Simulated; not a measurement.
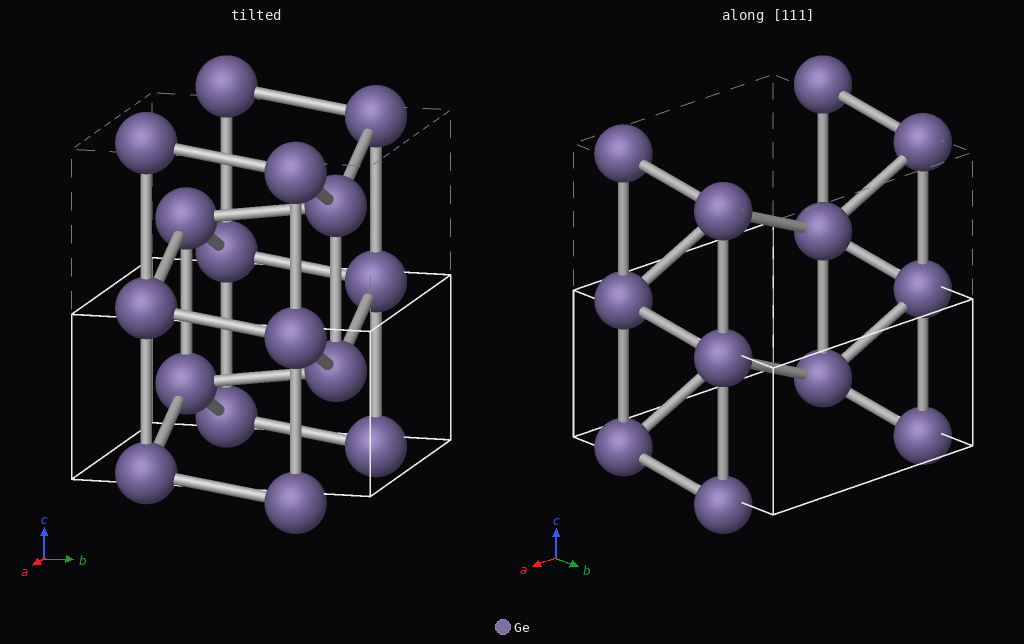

Crystal structure, ball-and-stick style, seen slightly off an axis and along [111]. The drawing covers 1×1×2 cells, and the solid lines enclose one conventional unit cell. Some atoms of the next cells are drawn as well. Cell: a = 4.992 Å, b = 5.302 Å, c = 2.874 Å, α = 90.00°, β = 90.00°, γ = 90.00°.

Notes on the structure:

The element is germanium. Space group Imma (No. 74), lattice body-centred orthorhombic. The cell holds four atoms. Taking every contact within bonding distance, one finds Ge 6.

The initial geometry was a structure listed in the Materials Project. Earlier steps of the study may have refined or changed the cell and positions. It went into a calculation with the program.

Timing: the PBE single point behind this (2 atoms in its input) took 1.5 s of wall time on one thread (processor not recorded). The program was a development build.
